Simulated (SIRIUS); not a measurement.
**Energy of Mg2Ge along an even scaling of the cell**

System: Mg2Ge (Fm-3m, 3 atoms in the cell).
Method: Kohn-Sham DFT of a periodic cell, PBEsol, dojo-sr-pbesol-0.4.1-standard, no spin polarisation (SIRIUS 7.10.0).

The 7 runs differ only in the geometry, by an even scaling of the cell at fixed fractional positions. The structure derives from an entry of the Crystallography Open Database.

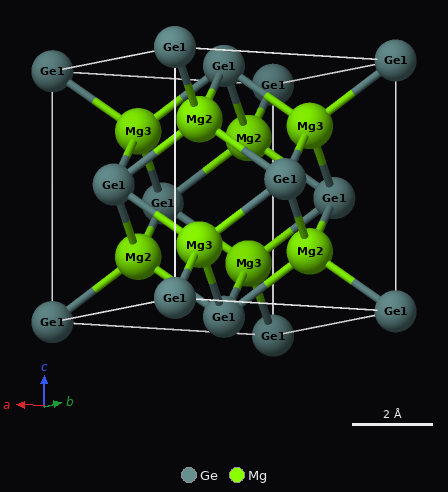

Figure 1. The structure of run 4 (ball-and-stick view of the cell 4 times as large as that of the calculation, set on its symmetry axes, seen at an oblique angle; atoms are numbered from 1 in the order of the input).

**Input of run 4**
```
{
  "control": {
    "processing_unit": "cpu",
    "verbosity": 2,
    "num_bands_to_print": 26,
    "print_forces": true,
    "print_stress": true
  },
  "parameters": {
    "electronic_structure_method": "pseudopotential",
    "xc_functionals": ["XC_GGA_X_PBE_SOL", "XC_GGA_C_PBE_SOL"],
    "gk_cutoff": 9.2,
    "pw_cutoff": 18.4,
    "ngridk": [7, 7, 7],
    "shiftk": [0, 0, 0],
    "smearing": "fermi_dirac",
    "smearing_width": 0.0018374661,
    "num_bands": 26,
    "num_mag_dims": 0,
    "num_dft_iter": 100,
    "energy_tol": 1e-08,
    "density_tol": 1e-06
  },
  "iterative_solver": {
    "type": "davidson",
    "min_tolerance": 1e-09,
    "tolerance_scale": [0.1, 0.25]
  },
  "mixer": {
    "type": "anderson",
    "beta": 0.7,
    "max_history": 8
  },
  "settings": {
    "tol_ne": 1e-10,
    "pseudo_grid_cutoff": 6.5
  },
  "unit_cell": {
    "lattice_vectors": [
      [0.0, 6.026336611432, 6.026336611432],
      [6.026336611432, 0.0, 6.026336611432],
      [6.026336611432, 6.026336611432, 0.0]
    ],
    "atom_coordinate_units": "lattice",
    "atom_types": ["Ge", "Mg"],
    "atom_files": {
      "Ge": "Ge.json",
      "Mg": "Mg.json"
    },
    "atoms": {
      "Ge": [
        [0.0, 0.0, 0.0]
      ],
      "Mg": [
        [0.75, 0.75, 0.75],
        [0.25, 0.25, 0.25]
      ]
    }
  }
}
```

Command:
```bash
upf_to_json Ge.upf
upf_to_json Mg.upf
OMP_NUM_THREADS=1 sirius.scf --input=sirius.json --output=out.json --task=0
```

Run 5 differs from it as follows:
```diff
-      [0.0, 6.026336611432, 6.026336611432],
-      [6.026336611432, 0.0, 6.026336611432],
-      [6.026336611432, 6.026336611432, 0.0]
+      [0.0, 6.066247288545, 6.066247288545],
+      [6.066247288545, 0.0, 6.066247288545],
+      [6.066247288545, 6.066247288545, 0.0]
```

**Results, with one run withheld**

```tsv
run	volume per atom (Å³)	free energy per atom, from the lowest run given (meV)	pressure (GPa)	gap on the mesh (eV)
1	20.324	11.36	3.28	0.17
2	20.756	4.27	1.95	0.18
3	21.188	0.60	0.75	0.20
4	21.621	0.00	−0.33	0.22
5	22.053	?	?	?
6	22.486	6.87	−2.19	0.25
7	22.918	13.82	−2.98	0.26
```

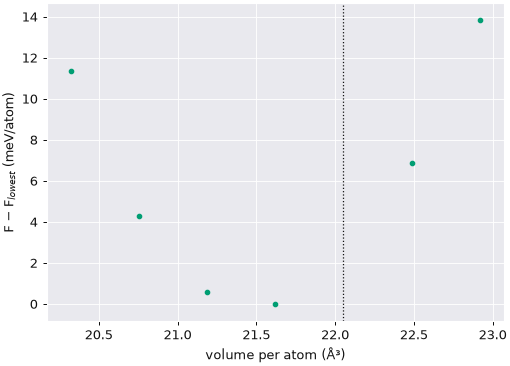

Figure 2. Free energy per atom of the runs given; the dotted line marks run 5.

What should run 5 give?

A cubic polynomial in V^(−2/3) (the Birch–Murnaghan form), fitted to the 6 runs given, misses them by under 0.01 meV per atom. With x = V^(−2/3) − 0.12927 Å⁻², it reads F = −0.1231 − 89.557 x + 4.7528e+05 x² + 2.0899e+05 x³ (meV per atom). At run 5 it gives 2.18 meV per atom, and the run itself gives 2.18. The slope of the fit gives a pressure −dF/dV of −1.29 GPa there, and the run prints −1.31 GPa. The fit has its minimum at 21.492 Å³ per atom, where V d²F/dV² gives 52.7 GPa: the bulk modulus at this level, since symmetry fixes the shape and the positions. The gap on the mesh goes, without turning, from 0.17 eV in run 1 to 0.26 eV in run 7; run 5 has 0.23 eV. These are gaps of this functional on this mesh, which can miss the band edges; they aren't the measured gap.

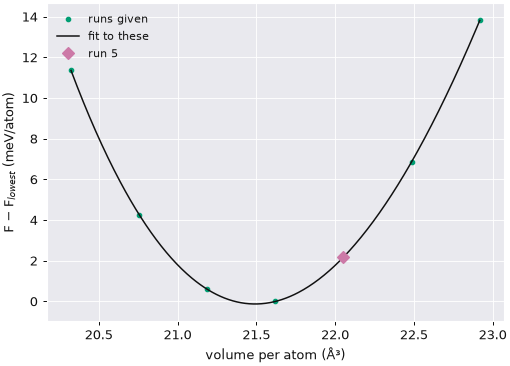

Figure 3. The fit and the withheld run.

**Some lines of the output (run 5)**
```
[...]
[find] Free energy (E-TS)             :    -207.84339069 (Ha),    -415.68678138 (Ry)
[find] band gap (eV)                  :       0.23346585
[find] Efermi                         :       0.25966459
[find] Total energy                   :    -207.84335401 (Ha),    -415.68670803 (Ry)
[find] Free energy (E-TS)             :    -207.84339069 (Ha),    -415.68678139 (Ry)
[find] band gap (eV)                  :       0.23345636
[find] Efermi                         :       0.25966491
[find] Free energy (E-TS)             :    -207.84339070 (Ha),    -415.68678139 (Ry)
[find] band gap (eV)                  :       0.23344832
[find] Efermi                         :       0.25966506
[find] band gap (eV)                  :       0.23344793
[find] Efermi                         :       0.25966511
[find] band gap (eV)                  :       0.23345107
[find] Efermi                         :       0.25966505
```

Time and hardware: 7 timed runs behind this (PBEsol single point; inputs of 3 atoms) needed 59 to 63 s of wall time each (median 62 s), on one thread of Arm Neoverse V2. The hosts were shared with other jobs, which can slow a run.
